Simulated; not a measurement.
**Geometry relaxation of Hf$_{5}$S$_{9}$ (part 3 of 3)**

The same run, continued: Hf$_{5}$S$_{9}$ (defect cell, 28 atoms in the cell); DFT PBE+D3(BJ), scalar-relativistic, plane waves, PAW, no spin polarisation; cutoff 420 eV, 2×2×2 k-mesh, Gaussian smearing of 0.01 eV. The structure derives from a Materials Project entry. It belongs to a series of runs on one base structure; here: Hf interstitial, charge +0, atoms relaxed at the host's cell.

### Trajectory as extended XYZ (Å, eV, eV/Å), 7 of the 12 frames kept, from step=1 to step=12
```
28
Lattice="0.0000 6.2455 -5.7704 5.4088 -3.1228 -5.7704 -5.4088 -3.1228 -5.7704" Properties=species:S:1:pos:R:3:forces:R:3 step=1 energy=-173498.45901
Hf   -1.8029   -3.1228   -5.7704   -0.4743   0.2604   0.7094
Hf   -3.6059    0.0000   -5.7704    0.9060   0.6015  -0.5400
Hf    1.8029   -3.1228   -5.7704    0.9352   0.9142   1.7256
Hf    0.0000    0.0000  -11.5408    0.1721  -1.2790   1.8253
Hf    0.0000    0.0000   -5.7704    0.0180   0.2251   0.2736
Hf   -5.4088   -3.1228   -5.7704   -0.0723  -1.6176  -1.0819
Hf   -1.8029    3.1228   -5.7704    0.2602   0.0097   0.1161
Hf   -1.8029   -3.1228  -11.5408   -1.0061   0.5080  -0.4356
Hf   -3.6059    0.0000  -11.5408   -0.0705  -0.0123   0.1087
S     0.0000    4.1637   -7.2268   -0.0352   0.0189  -0.1380
S     3.6059   -2.0818   -7.2268    0.1344   0.0852  -0.0312
S    -1.7264    0.9921  -13.0224   -3.7266  -1.4517   0.7933
S     1.8029    1.0409   -7.2268    0.2365  -0.1210  -0.0854
S    -3.6059   -2.0818   -7.2268   -0.0564   0.0412   0.0148
S     1.7673    1.1248  -13.0474   10.6650  -6.3343   3.7444
S     0.0000   -2.0818  -12.9972    0.0643  -0.1923   0.0468
S     0.0212   -2.0467   -7.2280   -0.2158   1.7047   0.1357
S    -1.8029    1.0409   -7.2268   -0.2414  -0.0533  -0.0852
S    -1.8029   -1.0409   -4.3140   -0.1071   0.0377   0.1446
S     1.8029   -1.0409  -10.0844    0.0159  -0.2120   0.0326
S     1.8029   -1.0409   -4.3140    0.1234   0.1074   0.0808
S     0.0000    2.0818  -10.0844   -0.0002   0.0056   0.1013
S     0.0000    2.0818   -4.3140   -0.0094   0.0666   0.0770
S    -0.0101   -4.2834  -10.0844   -0.1645   0.8041  -4.1553
S     3.6059    2.0818  -10.0844    0.0793  -0.0413   0.0535
S    -1.8029   -1.0409  -10.0844    0.0626  -0.1395   0.0303
S    -3.6059    2.0818  -10.0844   -0.0176  -0.0526   0.1135
Hf    0.1240    2.0004  -13.6804   -7.4768   6.1176  -3.5770
28
Lattice="0.0000 6.2455 -5.7704 5.4088 -3.1228 -5.7704 -5.4088 -3.1228 -5.7704" Properties=species:S:1:pos:R:3:forces:R:3 step=3 energy=-173502.16727
Hf   -1.8147   -3.1204   -5.7005   -0.1866   0.1194   0.0440
Hf   -3.4630    0.0605   -5.9388   -0.2262  -0.0174  -0.0503
Hf    1.8202   -3.1322   -5.7037    0.2712   0.2364   0.1111
Hf    0.0102   -0.0181  -11.4331    0.0292  -0.4893   0.1914
Hf   -0.0027    0.0036   -5.6791    0.0659  -0.0677  -0.0536
Hf   -5.3951   -3.2518   -5.8988   -0.0666   0.0372  -0.1841
Hf   -1.7664    3.1330   -5.6644   -0.0638  -0.0722  -0.0299
Hf   -1.9295   -3.0661  -11.7038    0.1339  -0.0499  -0.0959
Hf   -3.6342   -0.0039  -11.4242    0.0820  -0.0399  -0.1263
S     0.0083    4.0757   -7.2498    0.0168  -0.0934  -0.0508
S     3.5796   -2.1123   -7.2496   -0.0127  -0.0224  -0.0547
S    -1.8625    0.9661  -12.9376   -0.4668  -0.1659   0.1225
S     1.7177    1.0962   -7.2542   -0.0713   0.0311  -0.0214
S    -3.5646   -2.1109   -7.2536    0.0285  -0.0487  -0.0589
S     1.9010    0.9882  -12.9475    0.2218  -0.2717   0.0732
S     0.0063   -2.0375  -13.0077    0.0193   0.0164  -0.0449
S     0.0051   -1.9976   -7.1796   -0.0309   0.3227   0.0869
S    -1.7075    1.0997   -7.2625    0.0825   0.0182  -0.0065
S    -1.8568   -1.0181   -4.2922   -0.0245   0.1163   0.0951
S     1.8127   -1.1164  -10.0698    0.1037  -0.0002   0.1267
S     1.8621   -1.0223   -4.3056    0.0188   0.1463   0.1590
S     0.0021    2.0877  -10.0416    0.0124  -0.0026   0.1063
S    -0.0013    2.0685   -4.2129    0.0167   0.0254   0.1870
S     0.0057   -4.1740  -10.3853    0.0276   0.2056  -0.7993
S     3.6571    2.1234  -10.0516    0.1679  -0.0589   0.1508
S    -1.7993   -1.1135  -10.0676   -0.0592  -0.0093   0.1370
S    -3.6483    2.1140  -10.0488   -0.1216  -0.0048   0.1365
Hf    0.0075    2.0611  -13.8384    0.0322   0.1391  -0.1519
28
Lattice="0.0000 6.2455 -5.7704 5.4088 -3.1228 -5.7704 -5.4088 -3.1228 -5.7704" Properties=species:S:1:pos:R:3:forces:R:3 step=5 energy=-173502.27461
Hf   -1.8387   -3.1116   -5.6588   -0.0386   0.0279   0.0064
Hf   -3.4823    0.0647   -5.9859   -0.0208  -0.0209   0.0373
Hf    1.8542   -3.1152   -5.6561    0.0295   0.0392  -0.0038
Hf    0.0070   -0.0719  -11.3788   -0.0005  -0.0339   0.0173
Hf    0.0051    0.0106   -5.6564   -0.0133   0.1214  -0.0065
Hf   -5.4019   -3.2466   -5.9642   -0.0063   0.0016  -0.0022
Hf   -1.7561    3.1158   -5.6617    0.0990  -0.0933   0.0423
Hf   -1.9153   -3.0629  -11.7530    0.0332   0.0082   0.0238
Hf   -3.6433   -0.0085  -11.4280   -0.0704  -0.0726   0.0293
S     0.0072    4.0522   -7.2738   -0.0022   0.0075   0.0010
S     3.5563   -2.1223   -7.2802   -0.0486  -0.0458   0.0349
S    -1.8724    0.9687  -12.9134    0.0293   0.0195  -0.0685
S     1.6994    1.1020   -7.2617   -0.0303  -0.0006  -0.0021
S    -3.5426   -2.1235   -7.2800    0.0514  -0.0348   0.0256
S     1.8866    0.9705  -12.9170   -0.0543   0.0267  -0.0770
S     0.0071   -2.0079  -13.0482   -0.0125   0.0142   0.0413
S     0.0065   -1.9962   -7.1410    0.0106  -0.0328  -0.0272
S    -1.6857    1.1005   -7.2659    0.0374   0.0073   0.0104
S    -1.8808   -0.9874   -4.2880    0.0058  -0.0171  -0.0067
S     1.8340   -1.1336  -10.0518   -0.0059   0.0134  -0.0005
S     1.8914   -0.9876   -4.2893   -0.0044  -0.0308   0.0084
S     0.0054    2.0805  -10.0284    0.0017   0.0025   0.0612
S     0.0058    2.0740   -4.1734   -0.0116   0.0000  -0.0728
S     0.0083   -4.1540  -10.4459   -0.0074   0.0243  -0.0639
S     3.7045    2.1185  -10.0437   -0.0337   0.0193  -0.0165
S    -1.8226   -1.1333  -10.0510    0.0186   0.0104  -0.0099
S    -3.6926    2.1200  -10.0447    0.0365   0.0184  -0.0181
Hf    0.0053    2.0669  -13.8618    0.0080   0.0217   0.0336
28
Lattice="0.0000 6.2455 -5.7704 5.4088 -3.1228 -5.7704 -5.4088 -3.1228 -5.7704" Properties=species:S:1:pos:R:3:forces:R:3 step=7 energy=-173502.28270
Hf   -1.8318   -3.1140   -5.6451   -0.0508  -0.0060   0.0673
Hf   -3.4869    0.0573   -5.9749    0.0251  -0.0052  -0.0263
Hf    1.8469   -3.1136   -5.6408    0.0543   0.0035   0.0856
Hf    0.0065   -0.0654  -11.3673    0.0059   0.0248  -0.0143
Hf    0.0036    0.0429   -5.6676    0.0077  -0.0097   0.0230
Hf   -5.4029   -3.2444   -5.9675    0.0135  -0.0364  -0.0137
Hf   -1.7382    3.0957   -5.6759   -0.0428   0.0592  -0.0111
Hf   -1.9136   -3.0649  -11.7452   -0.0185   0.0053  -0.0320
Hf   -3.6555   -0.0234  -11.4454    0.0462   0.0576  -0.0114
S     0.0072    4.0580   -7.2889   -0.0026  -0.0035   0.0272
S     3.5335   -2.1364   -7.2648    0.0312   0.0502  -0.0480
S    -1.8668    0.9717  -12.9283    0.0014  -0.0047   0.0321
S     1.7030    1.0953   -7.2780    0.0281  -0.0022   0.0089
S    -3.5202   -2.1367   -7.2672   -0.0396   0.0507  -0.0326
S     1.8814    0.9743  -12.9278    0.0233  -0.0297   0.0487
S     0.0054   -1.9980  -13.0278   -0.0007  -0.0122  -0.0350
S     0.0093   -1.9897   -7.1369   -0.0055  -0.0320  -0.0331
S    -1.6922    1.0933   -7.2784   -0.0319   0.0008  -0.0033
S    -1.8636   -0.9858   -4.2899   -0.0045  -0.0142  -0.0004
S     1.8422   -1.1229  -10.0537    0.0023  -0.0227   0.0033
S     1.8729   -0.9854   -4.2884    0.0020  -0.0145  -0.0131
S     0.0061    2.0820   -9.9894    0.0003  -0.0025  -0.0917
S     0.0069    2.0801   -4.1742   -0.0009  -0.0076   0.0154
S     0.0033   -4.1555  -10.4493    0.0063  -0.0260   0.0685
S     3.6972    2.1047  -10.0559    0.0068  -0.0143   0.0039
S    -1.8278   -1.1231  -10.0541   -0.0193  -0.0243   0.0116
S    -3.6852    2.1078  -10.0558   -0.0087  -0.0138   0.0036
Hf    0.0088    2.0786  -13.8637   -0.0285   0.0296  -0.0326
28
Lattice="0.0000 6.2455 -5.7704 5.4088 -3.1228 -5.7704 -5.4088 -3.1228 -5.7704" Properties=species:S:1:pos:R:3:forces:R:3 step=8 energy=-173502.28463
Hf   -1.8531   -3.1099   -5.6374    0.0312  -0.0064   0.0190
Hf   -3.4894    0.0525   -5.9812   -0.0089   0.0243   0.0314
Hf    1.8685   -3.1080   -5.6307   -0.0346  -0.0042   0.0020
Hf    0.0062   -0.0699  -11.3804   -0.0106  -0.0183   0.0567
Hf    0.0045    0.0458   -5.6627   -0.0013   0.0777  -0.0045
Hf   -5.4012   -3.2501   -5.9718   -0.0074   0.0295   0.0017
Hf   -1.7467    3.1019   -5.6686    0.0284  -0.0555  -0.0199
Hf   -1.9064   -3.0677  -11.7555    0.0040   0.0185   0.0366
Hf   -3.6471   -0.0171  -11.4389   -0.0252  -0.0543  -0.0207
S     0.0064    4.0472   -7.2810   -0.0025   0.0056  -0.0008
S     3.5425   -2.1295   -7.2795   -0.0159  -0.0294   0.0225
S    -1.8675    0.9750  -12.9236   -0.0051   0.0344  -0.0329
S     1.7063    1.0993   -7.2742   -0.0103  -0.0149  -0.0093
S    -3.5308   -2.1294   -7.2799    0.0188  -0.0224   0.0150
S     1.8803    0.9756  -12.9204    0.0021   0.0466  -0.0408
S     0.0071   -2.0013  -13.0420    0.0017  -0.0273   0.0396
S     0.0074   -1.9869   -7.1298    0.0057  -0.0378  -0.0375
S    -1.6959    1.0977   -7.2759    0.0061  -0.0143  -0.0013
S    -1.8655   -0.9866   -4.2874   -0.0006  -0.0107  -0.0230
S     1.8360   -1.1308  -10.0554   -0.0063  -0.0074  -0.0028
S     1.8771   -0.9844   -4.2892    0.0003  -0.0139  -0.0126
S     0.0059    2.0800  -10.0168    0.0033   0.0428   0.0505
S     0.0067    2.0821   -4.1739    0.0015   0.0017   0.0299
S     0.0048   -4.1669  -10.4397   -0.0049   0.0165  -0.0342
S     3.7032    2.1024  -10.0468   -0.0105   0.0169  -0.0157
S    -1.8257   -1.1314  -10.0555    0.0220  -0.0049  -0.0072
S    -3.6908    2.1053  -10.0470    0.0087   0.0179  -0.0149
Hf    0.0068    2.0877  -13.8568    0.0103  -0.0107  -0.0241
28
Lattice="0.0000 6.2455 -5.7704 5.4088 -3.1228 -5.7704 -5.4088 -3.1228 -5.7704" Properties=species:S:1:pos:R:3:forces:R:3 step=10 energy=-173502.28767
Hf   -1.8529   -3.1087   -5.6273   -0.0268  -0.0071   0.0750
Hf   -3.4877    0.0519   -5.9720   -0.0071   0.0311   0.0073
Hf    1.8730   -3.1114   -5.6185   -0.0095  -0.0053   0.0017
Hf    0.0060   -0.0683  -11.3717    0.0030  -0.0079  -0.0139
Hf    0.0045    0.0628   -5.6749   -0.0093   0.0047   0.0174
Hf   -5.3985   -3.2461   -5.9696   -0.0121  -0.0234   0.0231
Hf   -1.7452    3.0972   -5.6801    0.0028   0.0008  -0.0158
Hf   -1.9078   -3.0682  -11.7492   -0.0004   0.0104  -0.0158
Hf   -3.6521   -0.0259  -11.4502   -0.0095   0.0229   0.0014
S     0.0057    4.0512   -7.2830   -0.0041  -0.0230  -0.0037
S     3.5404   -2.1351   -7.2751   -0.0224   0.0282  -0.0074
S    -1.8692    0.9804  -12.9246    0.0025   0.0062  -0.0106
S     1.7069    1.0958   -7.2843    0.0230  -0.0128  -0.0038
S    -3.5275   -2.1298   -7.2739    0.0292   0.0064  -0.0341
S     1.8777    0.9809  -12.9296    0.0300   0.0045   0.0414
S     0.0103   -2.0032  -13.0318   -0.0240  -0.0167   0.0267
S     0.0107   -1.9931   -7.1320   -0.0061  -0.0018  -0.0541
S    -1.7003    1.0933   -7.2844   -0.0049   0.0041  -0.0005
S    -1.8530   -0.9846   -4.2882   -0.0117  -0.0155  -0.0183
S     1.8402   -1.1297  -10.0513   -0.0060   0.0018  -0.0159
S     1.8643   -0.9868   -4.2939    0.0279   0.0179   0.0209
S     0.0062    2.0858  -10.0069    0.0067   0.0178   0.0075
S     0.0043    2.0846   -4.1761    0.0075  -0.0062   0.0295
S     0.0024   -4.1624  -10.4414    0.0061  -0.0133   0.0000
S     3.7051    2.0976  -10.0468   -0.0200  -0.0065  -0.0248
S    -1.8288   -1.1302  -10.0542    0.0076  -0.0187   0.0019
S    -3.6882    2.0975  -10.0487    0.0189   0.0173  -0.0269
Hf    0.0032    2.0872  -13.8622    0.0081  -0.0154  -0.0065
28
Lattice="0.0000 6.2455 -5.7704 5.4088 -3.1228 -5.7704 -5.4088 -3.1228 -5.7704" Properties=species:S:1:pos:R:3:forces:R:3 step=12 energy=-173502.29069
Hf   -1.8625   -3.1058   -5.6102   -0.0083   0.0058   0.0083
Hf   -3.4921    0.0533   -5.9703   -0.0004  -0.0002   0.0016
Hf    1.8756   -3.1013   -5.6089    0.0097   0.0012   0.0168
Hf    0.0043   -0.0650  -11.3689   -0.0024  -0.0028  -0.0116
Hf    0.0062    0.0694   -5.6779    0.0040   0.0004  -0.0056
Hf   -5.4021   -3.2497   -5.9803   -0.0034   0.0052   0.0060
Hf   -1.7405    3.0898   -5.6811   -0.0033  -0.0010  -0.0080
Hf   -1.9051   -3.0679  -11.7457   -0.0010  -0.0021   0.0152
Hf   -3.6514   -0.0297  -11.4536   -0.0040  -0.0133  -0.0109
S     0.0057    4.0387   -7.2841    0.0029  -0.0028   0.0026
S     3.5318   -2.1283   -7.2814    0.0084  -0.0011  -0.0063
S    -1.8681    0.9875  -12.9254   -0.0028   0.0019   0.0045
S     1.7118    1.0920   -7.2879   -0.0067   0.0056   0.0016
S    -3.5212   -2.1270   -7.2787   -0.0063   0.0014  -0.0019
S     1.8828    0.9871  -12.9203   -0.0046   0.0019  -0.0077
S     0.0064   -2.0035  -13.0249    0.0070   0.0008  -0.0119
S     0.0061   -1.9955   -7.1445   -0.0025  -0.0083  -0.0053
S    -1.7027    1.0909   -7.2873    0.0062   0.0004   0.0006
S    -1.8507   -0.9840   -4.2891    0.0044   0.0014   0.0062
S     1.8388   -1.1308  -10.0516    0.0026  -0.0051   0.0076
S     1.8634   -0.9817   -4.2888   -0.0053  -0.0014  -0.0029
S     0.0083    2.0953  -10.0042   -0.0010  -0.0002  -0.0100
S     0.0084    2.0827   -4.1705   -0.0008   0.0028  -0.0024
S     0.0036   -4.1737  -10.4420    0.0007  -0.0017   0.0000
S     3.7018    2.0937  -10.0546    0.0056   0.0056   0.0035
S    -1.8270   -1.1328  -10.0515   -0.0013   0.0014   0.0044
S    -3.6912    2.0955  -10.0534    0.0028  -0.0008   0.0032
Hf    0.0092    2.0829  -13.8653    0.0001   0.0047   0.0028
```

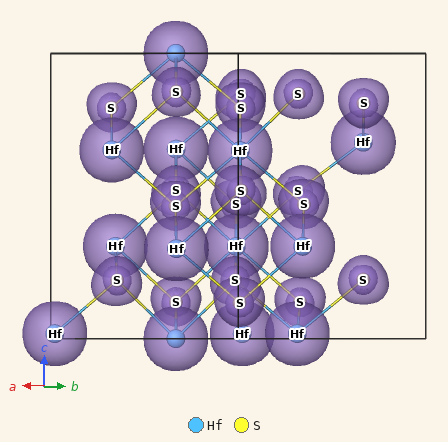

Figure 1. Isosurface of the valence electron density at 1 e/Å³ (purple), seen along [110]. Sticks mark near contacts. The outline is the calculation cell. At this value the density breaks into separate islands; it holds about 65 % of the electrons treated as valence (semicore included). It is pinched off along the Hf–S (2.35 Å), Hf–S (2.45 Å), Hf–S (2.50 Å) and Hf–S (2.54 Å) contacts. On the grid the lowest density along these lines, outside the cores, is 0.68 e/Å³ (Hf–S, 2.35 Å), 0.55 e/Å³ (Hf–S, 2.45 Å), 0.5 e/Å³ (Hf–S, 2.50 Å) and 0.46 e/Å³ (Hf–S, 2.54 Å). The plotted fields are those of the smooth pseudo-waves, so they aren't physical inside the PAW spheres.

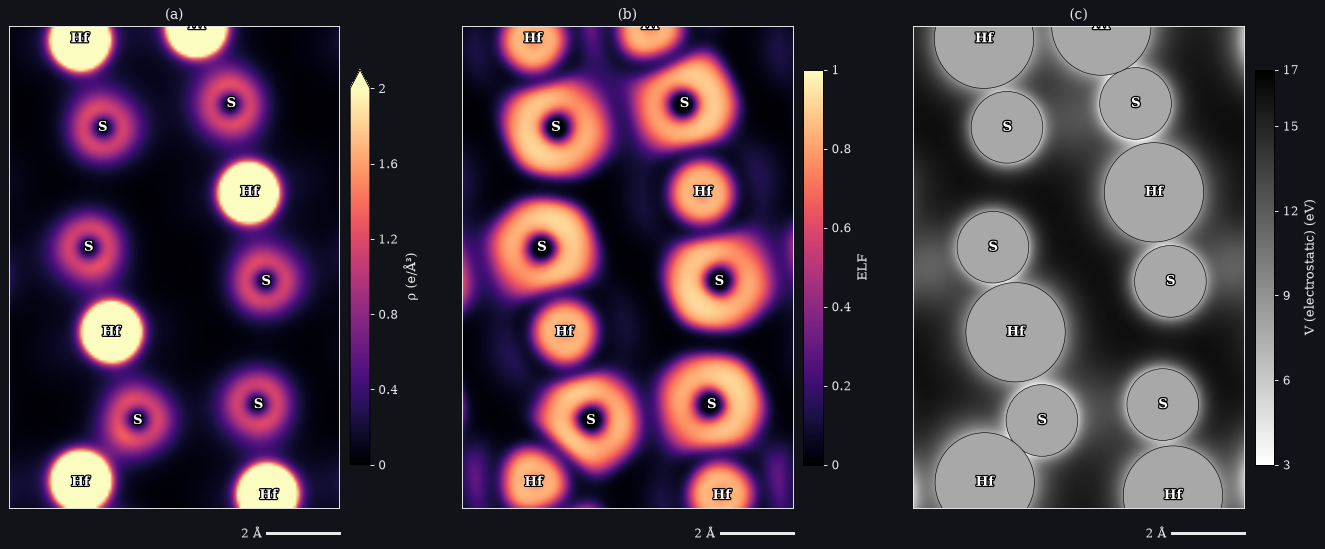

Figure 2. (a) valence electron density; (b) electron localisation function; (c) electrostatic potential (local pseudopotential plus Hartree) felt by an electron on the (101̄) plane of the calculation cell. Grey discs, where drawn, cover atomic cores. Atoms in the plane: Hf and S. Hf–S (2.35 Å): the density is about 0.68 e/Å³ at the midpoint; the ELF is about 0.40 at the midpoint; no shared pair; the contact is polar. Hf–S (2.45 Å): ρ at the midpoint is about 0.55 e/Å³; the ELF is about 0.40 at the midpoint; no shared pair; the contact is polar. Hf–S (2.52 Å): ρ is about 0.48 e/Å³ halfway; the ELF is about 0.40 at the midpoint; a polar contact without a shared pair, in a metal. Hf–S (2.55 Å): ρ at the midpoint is about 0.45 e/Å³; the ELF is about 0.40 at the midpoint (no shared pair; the contact is polar). Away from the nuclei the density in this plane falls to 0.01 e/Å³ at its lowest. The strong features right at Hf lie inside the PAW spheres (semicore, d or f shells) and say nothing about bonding. Outside the cores the potential energy rises away from the atoms and is highest about 2.2 Å from the nearest atoms; outside the discs it spans about 13 eV, and its zero is arbitrary.

### Key numbers

| quantity | value |
| --- | --- |
| outcome | converged |
| electrons treated | 368 |
| free energy | −173502.2907 eV |
| Fermi energy | 11.914 eV |
| gap on the k-point mesh | none (metallic) |
| final volume | 584.79 Å³ |
| largest force (length of the vector) at the end | 0.019 eV/Å |
| wall time | 8 min (CPU time 31 min) |
| peak memory | 2.5 GiB |

### Remarks

Spin–orbit coupling is left out, which matters for Hf.

Hardware: 4 threads of Arm Neoverse V1. The machine was shared, and the program was a development build.
